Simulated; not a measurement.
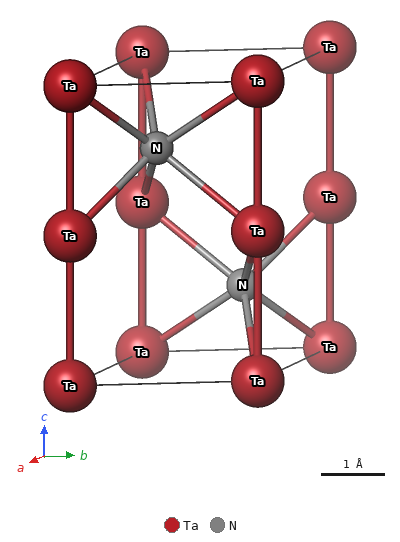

The input geometry (ball-and-stick view of the cell of the calculation, seen slightly off an axis). An atom can appear more than once, as a periodic image.

## Single-point calculation of TaN (part 1 of 2)

System: TaN (P6₃/mmc, 4 atoms in the cell).
Method: DFT PBE+U, scalar-relativistic, plane waves, PAW, Ueff = 7 eV on Ta atom 1 d; Ueff = 7 eV on Ta atom 2 d, spin-polarised.

The structure derives from an entry of the Crystallography Open Database. It belongs to a series of runs on one base structure; here: ferromagnetic start, free, natural orbitals of the symmetric run filled by rank. Figures and captions count atoms from 1; the log counts them from 0 in places.

### The program's output
```
Ta: projections on atomic orbitals take those of the free atom [Kr 4d10 4f14] 5s2 5p6 5d3 6s2, of charge +0.00 (hamiltonian.pseudopotentials.projection_atoms); the dataset's partial waves leave at most 6.0e-5 of an orbital's norm unspanned inside its sphere
N: projections on atomic orbitals take those of the free atom [He] 2s2 2p3, of charge +0.00 (hamiltonian.pseudopotentials.projection_atoms); the dataset's partial waves leave at most 9.3e-9 of an orbital's norm unspanned inside its sphere
Engine: dft, aarch64-unknown-linux-gnu
Pseudopotentials: kind: paw
Pseudopotential: Ta, paw, valence charge 13, recommended cutoff 420 eV (normal), Ta.paw
Pseudopotential: N, paw, valence charge 5, recommended cutoff 420 eV (normal), N.paw
Functional definition: PBE
  parameter kappa = 0.804
  parameter beta = 0.06672455060314922
  exchange = pbe_x(kappa = kappa, mu = beta*pi^2/3)
  correlation = pbe_c(beta = beta)
Crystal: 4 atoms, lattice volume = 39.569 Å³
Basis set: ecut = 420 eV, 785 PW (Γ), exchange–correlation on 48×48×72 points (8 copies of the dense FFT grid, shifted against one another)
Bands: 24, of which v1, the nominal top of the filled ones, is band 18 counted from 1 (17 counted from 0)
Symmetry: 24 space group operations
Space group: P63/mmc (ITA 194), of the structure as read, at distance tolerance 3.4e-5 Å
Magnetic group: BNS 194.263 (UNI 1493), of the structure as read, at distance tolerance 3.4e-5 Å
k-points: 24 of 196
Non-local potential: Ta, projectors of the file, l = 0: 3, l = 1: 2, l = 2: 2, l = 3: 1
Non-local potential: N, projectors of the file, l = 0: 2, l = 1: 2, l = 2: 1
PAW form: soft (Blöchl's): semilocal exchange-correlation on the pseudo side does not see the compensation charge
PAW one-centre angular grid: Ta, 590 points (default); XC on 64 Gauss nodes
PAW one-centre angular grid: N, 110 points (default); XC on 64 Gauss nodes
Initial density: superposition of atomic densities (chi_scale 0.1, normalization cell, long waves kept (reshape's long-wave potential 0.00 eV rms))
Starting moments: Σ|m| = 4 μB on 2 of 4 sites
Initial wavefunctions: pseudopotential atomic-orbital guess
Functional: x = pbe(κ = 0.804, μ = 0.2195149727645171), c = pbe(β = 0.06672455060314922)
SCF iter   1: F=—  HF=-20613.862809 eV  |F-HF|=—  |Δ(HF+E_count)|=         —  Δρ=8.26e-2 (↑8.26e-2 ↓8.13e-2)  dr2=4.88e0  dr2_m=1.29e0  M=3.208 μB ∫|m|=3.234 μB  β_m=0.30  ethr=3.10e-3  ⟨swp⟩=6.0  Hψ=5277  notcnv=0
preconditioner: auto → Kerker (q_TF=auto, 2.686 Å⁻¹)  [metal: Δε(μ)=0.022 eV  Ē_g=12.765 eV  σ=0.050 eV  W_gap=0.23  n_scr=10 (ndim 8)  ℏωp=26.4 eV  f_vac=0.000  D(μ)=2.24/eV (n_scr^D=22)]
spin=Collinear: Kerker preconditioning applied to the charge; magnetization (m = ρ↑ − ρ↓) channel mixes plain (no charge-response kernel on spin).
SCF iter   2: F=—  HF=-20613.351911 eV  |F-HF|=—  |Δ(HF+E_count)|=   5.11e-1  Δρ=5.47e-2 (↑5.19e-2 ↓5.47e-2)  dr2=1.46e0  dr2_m=6.55e-1  M=3.174 μB ∫|m|=3.245 μB  β_m=0.30  ethr=3.10e-3  ⟨swp⟩=2.0  Hψ=2102  notcnv=0  defer=66
preconditioner: auto → none  [insulator: Δε(μ)=0.103 eV  Ē_g=12.440 eV  σ=0.050 eV  W_gap=0.72  n_scr=10 (ndim 8)  ℏωp=26.4 eV  f_vac=0.000  D(μ)=1.25/eV (n_scr^D=8)  ε∞_Penn≈5.5]
SCF iter   3: F=—  HF=-20613.245546 eV  |F-HF|=—  |Δ(HF+E_count)|=   1.06e-1  Δρ=3.38e-2 (↑3.14e-2 ↓3.38e-2)  dr2=1.02e-1  dr2_m=3.29e-1  M=3.174 μB ∫|m|=3.278 μB  β_m=0.30  ethr=3.10e-3  ⟨swp⟩=2.0  Hψ=1821  notcnv=0  defer=66
SCF iter   4: F=—  HF=-20613.354431 eV  |F-HF|=—  |Δ(HF+E_count)|=   1.09e-1  Δρ=2.28e-2 (↑2.28e-2 ↓2.13e-2)  dr2=4.06e-3  dr2_m=1.75e-1  M=3.174 μB ∫|m|=3.292 μB  β_m=0.30  ethr=2.82e-4  ⟨swp⟩=2.3  Hψ=2038  notcnv=0  defer=67
SCF iter   5: F=—  HF=-20613.414256 eV  |F-HF|=—  |Δ(HF+E_count)|=   5.98e-2  Δρ=1.64e-2 (↑1.64e-2 ↓1.53e-2)  dr2=8.15e-4  dr2_m=9.11e-2  M=3.174 μB ∫|m|=3.305 μB  β_m=0.30  ethr=1.13e-5  ⟨swp⟩=2.0  Hψ=2107  notcnv=0  defer=67
SCF iter   6: F=—  HF=-20613.446821 eV  |F-HF|=—  |Δ(HF+E_count)|=   3.26e-2  Δρ=1.15e-2 (↑1.15e-2 ↓1.14e-2)  dr2=1.91e-5  dr2_m=4.75e-2  M=3.174 μB ∫|m|=3.316 μB  β_m=0.30  ethr=2.26e-6  ⟨swp⟩=2.2  Hψ=2096  notcnv=0  defer=67
Mixer restart at iter 6: flushing history
spin-set hold released at iteration 6 (site moments contracting): the magnetisation degrees of freedom join the quasi-Newton model from the next iteration; the mixer history was flushed
SCF iter   7: F=—  HF=-20613.464724 eV  |F-HF|=—  |Δ(HF+E_count)|=   1.79e-2  Δρ=8.30e-3 (↑8.30e-3 ↓8.27e-3)  dr2=1.50e-5  dr2_m=2.49e-2  M=3.174 μB ∫|m|=3.324 μB  β_m=0.65  ethr=5.31e-8  ⟨swp⟩=3.0  Hψ=2819  notcnv=0  defer=67
SCF iter   8: F=—  HF=-20613.486226 eV  |F-HF|=—  |Δ(HF+E_count)|=   2.15e-2  Δρ=6.96e-4 (↑6.96e-4 ↓2.27e-4)  dr2=1.47e-4  dr2_m=6.40e-5  M=3.173 μB ∫|m|=3.352 μB  β_m=0.64  ethr=4.18e-8  ⟨swp⟩=4.0  Hψ=3414  notcnv=0  defer=67
SCF iter   9: F=—  HF=-20613.486262 eV  |F-HF|=—  |Δ(HF+E_count)|=   3.59e-5  Δρ=4.30e-4 (↑1.20e-4 ↓4.30e-4)  dr2=7.40e-5  dr2_m=2.01e-5  M=3.173 μB ∫|m|=3.354 μB  β_m=0.60  ethr=4.18e-8  ⟨swp⟩=3.0  Hψ=2303  notcnv=0  defer=67
SCF iter  10: F=—  HF=-20613.486264 eV  |F-HF|=—  |Δ(HF+E_count)|=   2.65e-6  Δρ=1.70e-4 (↑1.70e-4 ↓1.06e-4)  dr2=2.01e-6  dr2_m=6.82e-6  M=3.173 μB ∫|m|=3.356 μB  β_m=0.80  ethr=4.18e-8  ⟨swp⟩=3.4  Hψ=2322  notcnv=0  defer=67
SCF iter  11: F=—  HF=-20613.486271 eV  |F-HF|=—  |Δ(HF+E_count)|=   7.17e-6  Δρ=2.18e-5 (↑2.18e-5 ↓1.53e-5)  dr2=2.34e-8  dr2_m=1.24e-7  M=3.173 μB ∫|m|=3.357 μB  β_m=0.80  ethr=2.78e-10  ⟨swp⟩=12.0  Hψ=9043  notcnv=0
Mixer restart at iter 11: flushing history
SCF iter  12: F=—  HF=-20613.489125 eV  |F-HF|=—  |Δ(HF+E_count)|=         —  Δρ=4.58e-5 (↑4.58e-5 ↓1.16e-5)  dr2=1.36e-6  dr2_m=1.16e-7  M=3.173 μB ∫|m|=3.357 μB  β_m=0.80  ethr=6.51e-11  ⟨swp⟩=3.1  Hψ=2389  notcnv=0
SCF iter  13: F=—  HF=-20616.915515 eV  |F-HF|=—  |Δ(HF+E_count)|=    3.43e0  Δρ=2.12e-2 (↑2.12e-2 ↓1.83e-2)  dr2=4.29e-1  dr2_m=3.59e-2  M=2.622 μB ∫|m|=2.978 μB  β_m=0.05  ethr=6.51e-11  ⟨swp⟩=8.6  Hψ=6514  notcnv=0  defer=2
SCF iter  14: F=—  HF=-20616.956734 eV  |F-HF|=—  |Δ(HF+E_count)|=   4.12e-2  Δρ=1.91e-2 (↑1.91e-2 ↓1.64e-2)  dr2=3.16e-1  dr2_m=3.30e-2  M=2.622 μB ∫|m|=2.966 μB  β_m=0.06  ethr=6.51e-11  ⟨swp⟩=6.1  Hψ=4835  notcnv=0  defer=59
SCF iter  15: F=—  HF=-20616.975079 eV  |F-HF|=—  |Δ(HF+E_count)|=   1.83e-2  Δρ=1.54e-2 (↑1.54e-2 ↓1.32e-2)  dr2=1.80e-1  dr2_m=2.52e-2  M=2.622 μB ∫|m|=2.949 μB  β_m=0.11  ethr=6.51e-11  ⟨swp⟩=6.7  Hψ=4868  notcnv=0  defer=59
SCF iter  16: F=—  HF=-20617.179986 eV  |F-HF|=—  |Δ(HF+E_count)|=   2.05e-1  Δρ=1.11e-2 (↑1.11e-2 ↓7.62e-3)  dr2=3.90e-2  dr2_m=1.54e-2  M=2.622 μB ∫|m|=2.903 μB  β_m=0.19  ethr=6.51e-11  ⟨swp⟩=7.6  Hψ=5851  notcnv=0  defer=59
SCF iter  17: F=—  HF=-20617.518311 eV  |F-HF|=—  |Δ(HF+E_count)|=   3.38e-1  Δρ=8.98e-3 (↑8.98e-3 ↓6.17e-3)  dr2=1.54e-2  dr2_m=1.28e-2  M=2.510 μB ∫|m|=2.801 μB  β_m=0.45  ethr=6.51e-11  ⟨swp⟩=7.0  Hψ=6066  notcnv=0  defer=67
SCF iter  18: F=—  HF=-20617.748377 eV  |F-HF|=—  |Δ(HF+E_count)|=   2.30e-1  Δρ=5.39e-3 (↑5.39e-3 ↓2.64e-3)  dr2=6.69e-3  dr2_m=4.12e-3  M=2.500 μB ∫|m|=2.703 μB  β_m=0.64  ethr=6.51e-11  ⟨swp⟩=6.9  Hψ=5816  notcnv=0  defer=72
SCF iter  19: F=—  HF=-20617.777813 eV  |F-HF|=—  |Δ(HF+E_count)|=   2.94e-2  Δρ=2.19e-3 (↑2.19e-3 ↓1.15e-3)  dr2=1.28e-3  dr2_m=6.28e-4  M=2.493 μB ∫|m|=2.673 μB  β_m=0.78  ethr=6.51e-11  ⟨swp⟩=6.2  Hψ=4870  notcnv=0  defer=69
SCF iter  20: F=—  HF=-20617.785159 eV  |F-HF|=—  |Δ(HF+E_count)|=   7.35e-3  Δρ=9.22e-4 (↑9.22e-4 ↓6.74e-4)  dr2=3.23e-4  dr2_m=1.50e-4  M=2.443 μB ∫|m|=2.622 μB  β_m=0.89  ethr=6.51e-11  ⟨swp⟩=6.2  Hψ=4616  notcnv=0  defer=69
SCF iter  21: F=—  HF=-20617.786259 eV  |F-HF|=—  |Δ(HF+E_count)|=   1.10e-3  Δρ=6.27e-4 (↑5.33e-4 ↓6.27e-4)  dr2=1.33e-4  dr2_m=9.53e-5  M=2.410 μB ∫|m|=2.589 μB  β_m=0.94  ethr=6.51e-11  ⟨swp⟩=5.4  Hψ=4027  notcnv=0  defer=69
SCF iter  22: F=—  HF=-20617.786798 eV  |F-HF|=—  |Δ(HF+E_count)|=   5.39e-4  Δρ=2.70e-4 (↑2.21e-4 ↓2.70e-4)  dr2=2.13e-5  dr2_m=1.70e-5  M=2.395 μB ∫|m|=2.569 μB  β_m=0.97  ethr=6.51e-11  ⟨swp⟩=5.2  Hψ=3763  notcnv=0  defer=69
SCF iter  23: F=—  HF=-20617.786879 eV  |F-HF|=—  |Δ(HF+E_count)|=   8.11e-5  Δρ=1.50e-4 (↑1.07e-4 ↓1.50e-4)  dr2=6.00e-6  dr2_m=4.89e-6  M=2.392 μB ∫|m|=2.565 μB  β_m=0.95  ethr=6.51e-11  ⟨swp⟩=4.1  Hψ=3246  notcnv=0  defer=69
SCF iter  24: F=—  HF=-20617.786906 eV  |F-HF|=—  |Δ(HF+E_count)|=   2.65e-5  Δρ=4.32e-5 (↑3.99e-5 ↓4.32e-5)  dr2=6.40e-7  dr2_m=4.57e-7  M=2.389 μB ∫|m|=2.560 μB  β_m=0.83  ethr=6.51e-11  ⟨swp⟩=4.3  Hψ=3296  notcnv=0  defer=69
SCF iter  25: F=—  HF=-20617.786907 eV  |F-HF|=—  |Δ(HF+E_count)|=   1.91e-6  Δρ=2.71e-5 (↑2.71e-5 ↓2.48e-5)  dr2=5.02e-7  dr2_m=1.32e-7  M=2.389 μB ∫|m|=2.560 μB  β_m=0.83  ethr=6.51e-11  ⟨swp⟩=3.4  Hψ=2665  notcnv=0  defer=69
iter 26 did not close the SCF: its close was put off for a magnetic moment that had not settled (scf_convergence_deferred on its scf_iter line)
SCF iter  26: F=-20617.786908 eV  HF=-20617.786908 eV  |F-HF|=6.39e-9  |Δ(HF+E_count)|=   5.87e-7  Δρ=7.92e-6 (↑7.51e-6 ↓7.92e-6)  dr2=4.86e-8  dr2_m=9.92e-9  M=2.388 μB ∫|m|=2.558 μB  β_m=0.86  ethr=6.51e-11  ⟨swp⟩=10.1  Hψ=8051  notcnv=0
SCF iter  27: F=-20617.786908 eV  HF=-20617.786908 eV  |F-HF|=2.36e-10  |Δ(HF+E_count)|=   6.13e-8  Δρ=1.02e-6 (↑1.02e-6 ↓9.48e-7)  dr2=7.19e-10  dr2_m=2.06e-10  M=2.388 μB ∫|m|=2.559 μB  ethr=6.51e-11  ⟨swp⟩=5.9  Hψ=6657  notcnv=0
WARN: hamiltonian.hubbard: on 2 of 4 specified blocks the occupation matrix of this SCF's result fails the test of the specified filling. At site 0 ↑ (sites count from 0 in the list of atoms of the cell that this SCF solves) the least filled combination of the orbitals specified full has occupation 0.684, and the fullest combination of the orbitals specified empty has occupation 0.485; the filling counts as kept where the first is at least 0.75 and exceeds the second by more than 0.25. The same holds at site 1 ↑. The state of this SCF's result may not hold the specified filling, though these bounds can also misjudge a state that does. This warning does not say which state is lower in energy, or whether the specified filling is a self-consistent state at all; see hamiltonian.hubbard.sites[].starting_ns, Limitations, and scf.initial_density.shell_occupations in the input reference
SCF 1 converged in 27 iterations: F = -20617.786908 eV  dr2 = 7.19e-10
  greatest PAW one-centre occupation: 0.999 electrons in one spin orbital (limit 2), on the Ta atom at site 1 (counted from 0), in its partial waves of l = 0
SCF converged after 27 iterations
Magnetization: 2.3878 μB (19.1939 up, 16.8061 down)
Absolute magnetization: 2.5588 μB (∫|ρ↑−ρ↓|, with the PAW one-centre terms)
Spin contamination: 0.0837 ħ² per cell (⟨S²⟩ above its minimum at these occupations)
Per-site moments (μB) at R_I (Å): [(0.5466208135518604, 0.8855253724830552), (0.5466208135518609, 0.8855253724830553), (-0.019913481944662553, 0.8855253724830553), (-0.019913481944662616, 0.8855253724830552)]
Free energy (F): -20617.786908 eV
Harris-Foulkes:  -20617.786908 eV  (|F-HF|=2.36e-10)
Internal energy: -20617.786181 eV  (E = F + TS)
E sigma→0 (E₀):  -20617.786545 eV
Entropy (-TS):   -0.000727 eV (-0.182 meV/atom)
Fermi energy:    22.932268 eV
--- Per-component energies (eV) ---
  E_band       = -27.861876
  E_kinetic    = 1028.057208
  E_local      = -1154.993946  (includes V_loc(G=0)·N_el)
  E_nonlocal   = 125.442119
  E_hartree    = 407.884817
  E_xc         = -566.880557
  E_vxc        = -573.900929  (∫ρ·V_xc dr)
  E_hubbard    = 13.932024  (on-site DFT+U / exact-exchange correction)
  E_vhub       = 1.554034  (the Hubbard potential's part of the band-sum identity)
  E_paw        = -17052.603240  (= ΣΔE_a)
  E_vpaw       = -269.790907  (= ΣTr[D̂ρ^β])
  E_aug_tail   = 0.000546  (compensation charges beyond the density's cutoff)
  E_ewald      = -3418.625152
  E_smearing   = -0.000727  (= −TS)
  E_closure    = 0.000000  (closes the sum)
  Σ components = -20617.786908   (vs F -20617.786908, Δ=0.00e0)
```

Time and hardware: the run behind this (4 atoms in its input) took 13 s of wall time on 2 threads of Arm Neoverse N1, with a peak memory of 0.35 GiB. The command was `dft run input.yaml --threads 2 --pin off --max-ram 3072MiB --backend cpu --events-out ev --progress --plain --runs-dir out`. The host was shared, so the time is rough. The program was a development build.
